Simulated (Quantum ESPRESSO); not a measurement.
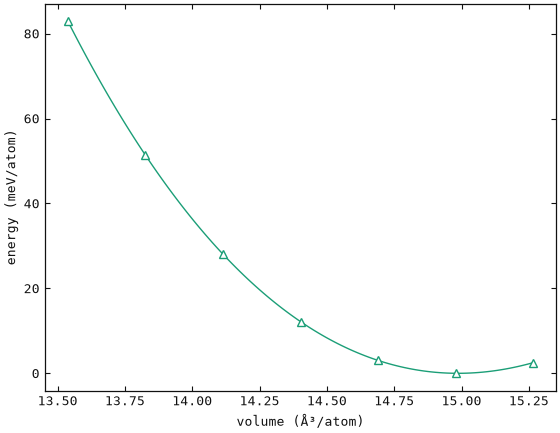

Plotted: energy against volume for SiO₂, space group P4_12_12 (No. 92).

Starting cell:
```
Si O
1.0
     4.98200    0.00000    0.00000
     0.00000    4.98200    0.00000
     0.00000    0.00000    6.96300
Si O
4 8
Direct
  0.79897 0.20103 0.75000
  0.70103 0.70103 0.50000
  0.20103 0.79897 0.25000
  0.29897 0.29897 0.00000
  0.10347 0.23989 0.82187
  0.26011 0.60347 0.07187
  0.89653 0.76011 0.32187
  0.73989 0.39653 0.57187
  0.60347 0.26011 0.92813
  0.76011 0.89653 0.67813
  0.39653 0.73989 0.42813
  0.23989 0.10347 0.17813
```

Calculation (Quantum ESPRESSO 7.5): plane-wave DFT, no spin polarisation; energies at scaled volumes of the given cell, shape and fractions fixed, counted from the fit's minimum, third-order Birch-Murnaghan fit. Level: PBE.

k mesh 6×6×4; occupations Fermi–Dirac; smearing width 0.05 eV; potentials SSSP 1.3 efficiency PBE; wave cutoff 748.3 eV; density cutoff 5987 eV.

From this curve and the settings, what does the calculation give for the pressure at the same points?

The pressure falls from 19.80 GPa at volume 13.54 Å³/atom to −3.00 GPa at 15.27 Å³/atom, and changes sign near 14.97 Å³/atom.

| volume (Å³/atom) | pressure (GPa) |
| --- | --- |
| 13.54 | 19.80 |
| 13.83 | 14.99 |
| 14.11 | 10.65 |
| 14.40 | 6.72 |
| 14.69 | 3.16 |
| 14.98 | −0.08 |
| 15.27 | −3.00 |

Note: the atomic fractions, and in a volume scan the shape, are frozen while scaling, which makes layered, chain and framework solids too stiff.

Timing: the PBE equation of state behind this (12 atoms in its input) took 14 min of wall time on 2 MPI ranks of Arm Neoverse V2. Launch command: `OMP_NUM_THREADS=1 mpirun -n 2 pw.x -nk 2 -in pw.in > pw.out`. The host was shared with other jobs, which can slow a run.
